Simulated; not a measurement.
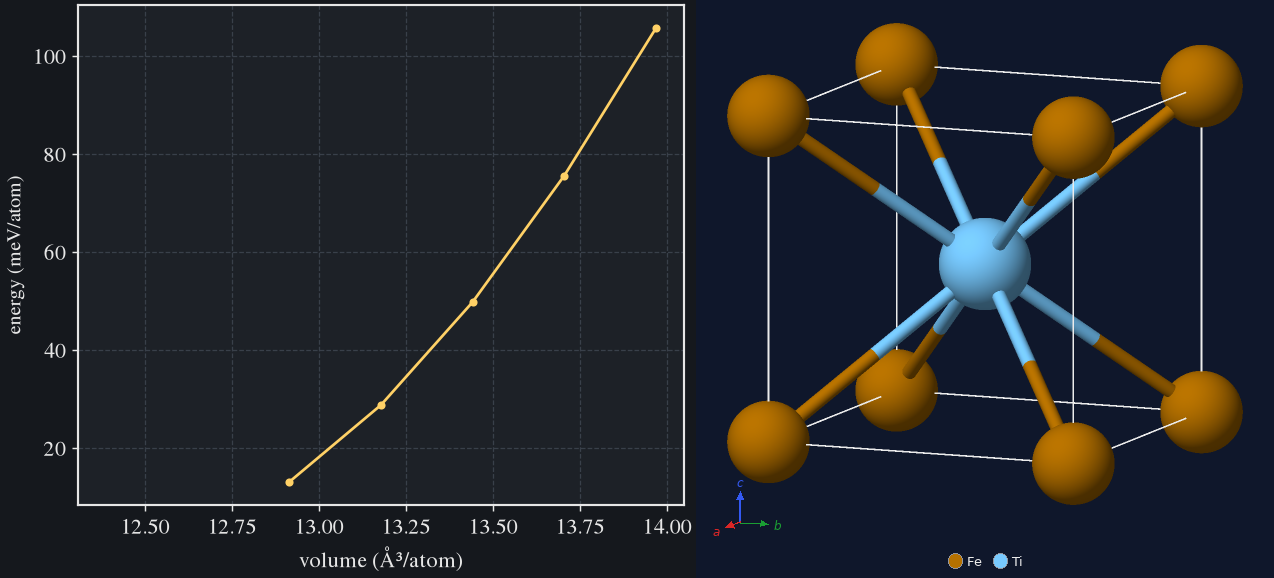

The picture above shows the energy against volume for TiFe, space group Pm-3m (No. 221). The conventional cell is drawn beside the plot.

The given structure:
```yaml
crystal:
  lattice:
    - [2.97600, 0.00000, 0.00000]
    - [0.00000, 2.97600, 0.00000]
    - [0.00000, 0.00000, 2.97600]
  atoms:
    - { symbol: Fe, position: [0.00000, 0.00000, 0.00000] }
    - { symbol: Ti, position: [0.50000, 0.50000, 0.50000] }
```

How it was computed, with an electronic-structure code: plane-wave DFT, collinear spins; energies at scaled volumes of the given cell, shape and fractions fixed, counted from the fit's minimum, third-order Birch-Murnaghan fit. Level: PBEsol, collinear spin.

k mesh 9×9×9; occupations Fermi–Dirac; smearing width 0.05 eV; potentials built-in PAW; wave cutoff 420 eV; density cutoff 1680 eV.

The points at volume 12.39 Å³/atom and 12.65 Å³/atom are left out of the plot. What values does the calculation give there?

| volume (Å³/atom) | energy (meV/atom) |
| --- | --- |
| 12.39 | 0 |
| 12.65 | 3 |

Limits of the calculation: the fit and the printed pressures don't fully agree, or the minimum lies near the end of the range.

Cost: the PBEsol equation of state behind this (2 atoms in its input) took 20 s of wall time on 2 threads of Arm Neoverse V1. The host was shared with other jobs. The program was a development build.
